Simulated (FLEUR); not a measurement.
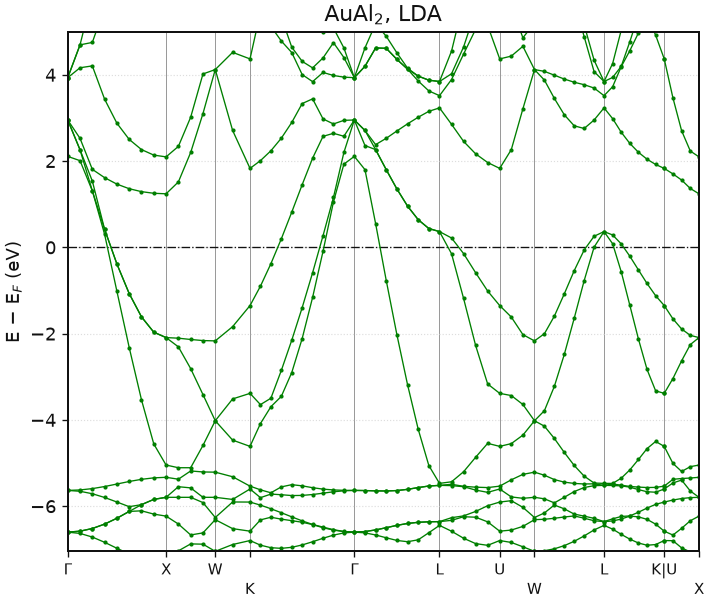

Band structure. Energies are counted from the Fermi level. The path has few k points, so lines between them are rough.

Question: Which Bravais lattice do the labels of the path belong to?

Answer: A face-centred cubic lattice: the path Γ–X–W–K–Γ–L–U–W–L–K|U–X runs through the special points of its Brillouin zone.

System: fluorite-type AuAl₂, space group Fm-3m (No. 225), 3 atoms in the primitive cell.

```cif
data_structure
_symmetry_space_group_name_H-M 'P 1'
_symmetry_Int_Tables_number 1
_cell_length_a 4.2426
_cell_length_b 4.2426
_cell_length_c 4.2426
_cell_angle_alpha 60.000
_cell_angle_beta 60.000
_cell_angle_gamma 60.000
_cell_volume 54.00
loop_
_atom_site_label
_atom_site_type_symbol
_atom_site_fract_x
_atom_site_fract_y
_atom_site_fract_z
_atom_site_occupancy
Au1 Au 0.00000 0.00000 0.00000 1
Al1 Al 0.75000 0.75000 0.75000 1
Al2 Al 0.25000 0.25000 0.25000 1
```

Method: LDA, all-electron, no spin polarisation, no spin-orbit coupling, 8×8×8 k mesh, Fermi-Dirac smearing of 0.05 eV (FLEUR MaX-R8.1 (later development tree)).

Question: Metal, semiconductor or insulator?

Answer: A metal: bands cross the Fermi level along this path.

Question: Which levels at L lie nearest to the Fermi level?

Answer: At L the nearest levels lie 5.47 eV below and 0.36 eV above the Fermi level.

Spin-orbit coupling is left out, which matters for Au. Bands are joined in order of energy, so crossings between the computed points show as kinks or gaps.

Cost: the LDA band structure behind this (3 atoms in its input) took 92 s of wall time on one thread of Arm Neoverse V2. The command was `inpgen -f crystal.txt -profile fastHighL; fleur_MPI; fleur_MPI (bands)`. The host was shared with other jobs, which can slow a run.
